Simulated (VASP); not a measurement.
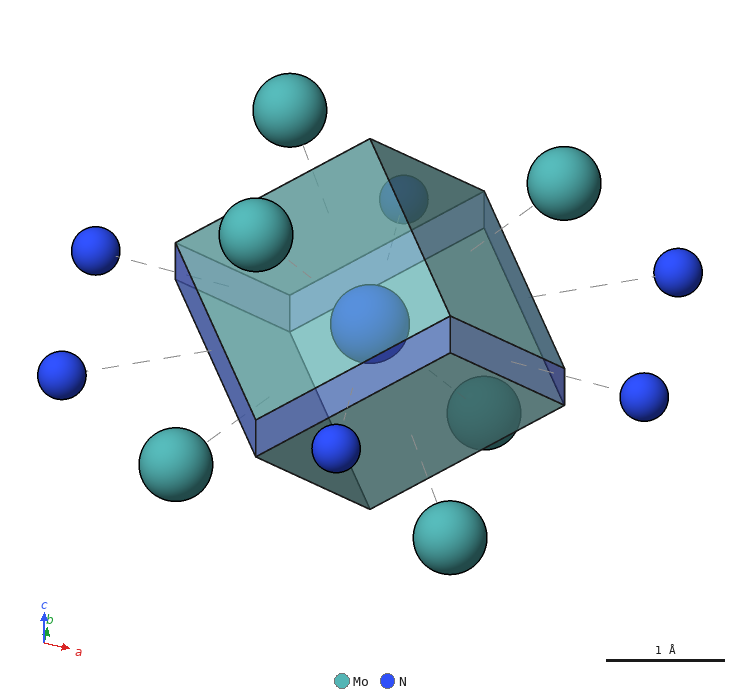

The polyhedron is the computed Voronoi (Dirichlet) cell of the central atom: each face lies in the plane that bisects the line to a neighbour. Central atom: N (3a) in Mo₂N; faces take the colour of the neighbour behind them. Origin: a cell listed in the Materials Project, as set up for an electronic-structure calculation.

Mo2N, space group R-3m:H (No. 166), a = 2.882 Å, b = 2.882 Å, c = 15.006 Å, α = 90.00°, β = 90.00°, γ = 120.00°

| site | Wyckoff | x | y | z |
| --- | --- | --- | --- | --- |
| Mo | 6c | 0.0000 | 0.0000 | 0.7571 |
| N | 3a | 0.0000 | 0.0000 | 0.0000 |

**Give the Voronoi index ⟨n3,n4,n5,n6,…⟩ (numbers of faces with 3, 4, 5, 6 … edges).**

12 faces, index ⟨0,12,0,0⟩: a twelve-faced cell of four-edged faces, as in close packing.

**What is the volume of this Voronoi cell?**

9.8 Å³, against a mean of 12.0 Å³ per atom in this structure.

Cost: the PBEsol single point behind this (3 atoms in its input) took 2.4 min of wall time on one MPI rank of Intel Xeon 6975P-C (Granite Rapids). Command: `mpirun -np 1 vasp_std > vasp.out`. The host was shared, so the time is rough.
